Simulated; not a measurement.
The coordinates of a crystal:

```cif
data_structure
_symmetry_space_group_name_H-M 'I 4/m m m'
_symmetry_Int_Tables_number 139
_cell_length_a 3.7073
_cell_length_b 3.7073
_cell_length_c 5.1150
_cell_angle_alpha 90.000
_cell_angle_beta 90.000
_cell_angle_gamma 90.000
_cell_volume 70.30
loop_
_atom_site_label
_atom_site_type_symbol
_atom_site_symmetry_multiplicity
_atom_site_Wyckoff_symbol
_atom_site_fract_x
_atom_site_fract_y
_atom_site_fract_z
_atom_site_occupancy
Hf1 Hf 2 a 0.00000 0.00000 0.00000 1
O1 O 4 d 0.50000 0.00000 0.75000 1
```

Question: What crystal do these data define?

Answer: The structure is one of HfO$_{2}$. The symmetry is that of I4/mmm (No. 139), on a body-centred tetragonal lattice. The cell comprises 2 formula units: 2 Hf, 4 O. The polyhedra are HfO8 cubes; they share edges. Each Hf has eight O in a cubic arrangement at 2.25 Å. O sits among four Hf in a tetrahedral arrangement at 2.25 Å. Some metal-metal contacts may not be counted. The bonds build a three-dimensional framework.

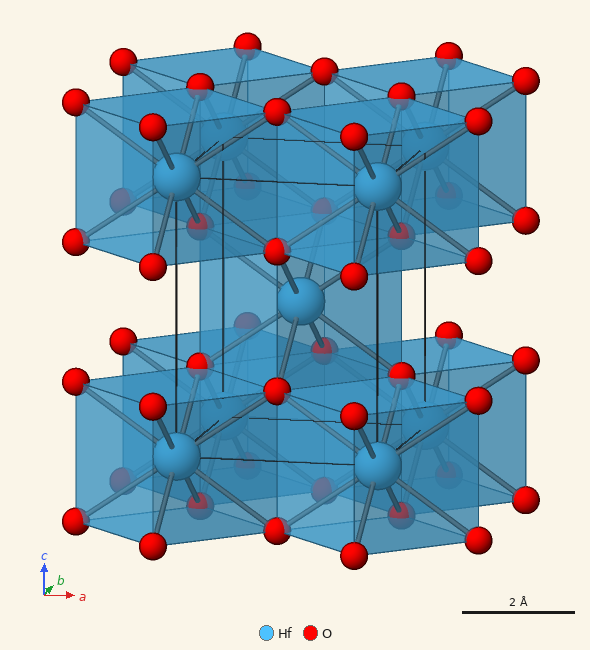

An orthographic polyhedral view of the structure, slightly off an axis. The parallelepiped is the conventional unit cell. A few atoms beyond the faces are included.

The cell started as a structure as deposited in the Crystallography Open Database. The cell was then strained or its atoms displaced on purpose. The program was used for an electronic-structure calculation on it.

At this level of theory the cell isn't at rest (stretched, at -20 GPa), so its distances can differ from those at equilibrium, the more so the softer the solid.

The PBEsol single point behind this (3 atoms in its input) took 2.7 s of wall time on one thread (processor not recorded). The program was a development build.
